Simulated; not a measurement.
Hg

```cif
data_structure
_symmetry_space_group_name_H-M 'P 1'
_symmetry_Int_Tables_number 1
_cell_length_a 3.9325
_cell_length_b 3.9325
_cell_length_c 4.0165
_cell_angle_alpha 90.000
_cell_angle_beta 90.000
_cell_angle_gamma 90.000
_cell_volume 62.11
loop_
_atom_site_label
_atom_site_type_symbol
_atom_site_fract_x
_atom_site_fract_y
_atom_site_fract_z
_atom_site_occupancy
Hg1 Hg 0.00000 0.00000 0.50000 1
Hg2 Hg 0.50000 0.50000 0.00000 1
```

Space group I4/mmm; a cell that goes back to a database of computed crystals (as listed there, or changed since), not necessarily the ambient phase; computed pressure about −3 GPa in this cell.

Theory: Kohn-Sham DFT of a periodic cell, HF with D3(BJ)-ATM, JTH PAW.

### What can the converged valence pseudo-density and electron localisation function tell about the bonding?

Hg–Hg (3.43 Å): ρ at the midpoint is about 0.1 e/Å³; the ELF is about 0.10 at the midpoint (no localised pair shows between them).

### Does the calculation make it a metal, or give it a gap?

It is gapless in this calculation (a metal or semimetal).

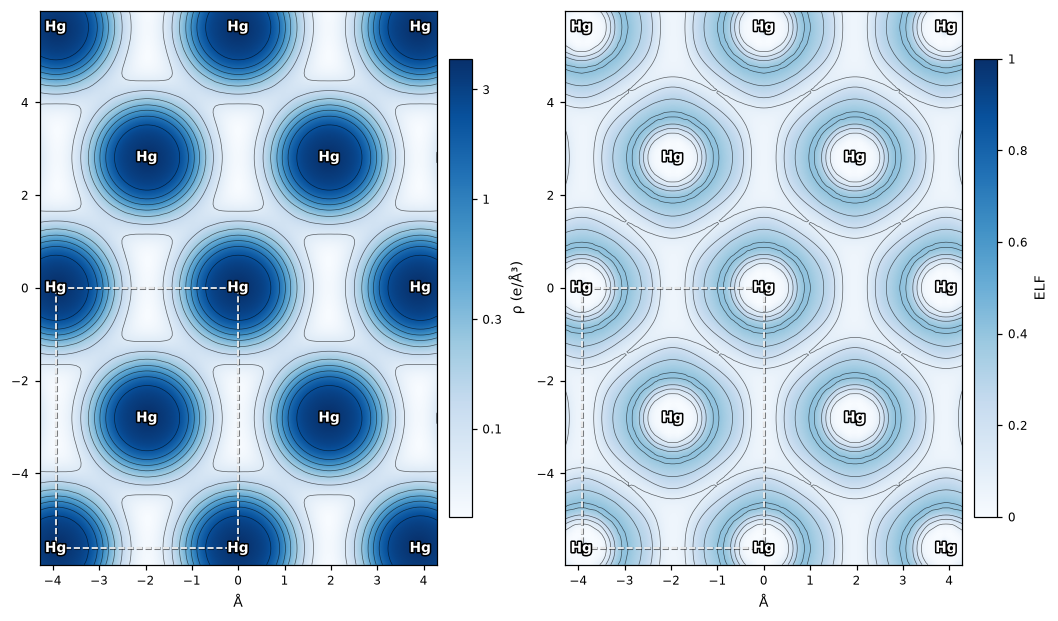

Computed valence pseudo-density and electron localisation function on the (011) plane of the conventional cell, in this order. 

Timing: the run behind this took 62 s of wall time on one thread of Intel Xeon Platinum 8581C (Emerald Rapids), with a peak memory of 1.7 GiB. The command was `dft run input.yaml --threads 1 --pin off --max-ram 2560MiB --backend cpu --events-out ev --progress --plain --runs-dir out`. The host was shared, and the program was a development build.
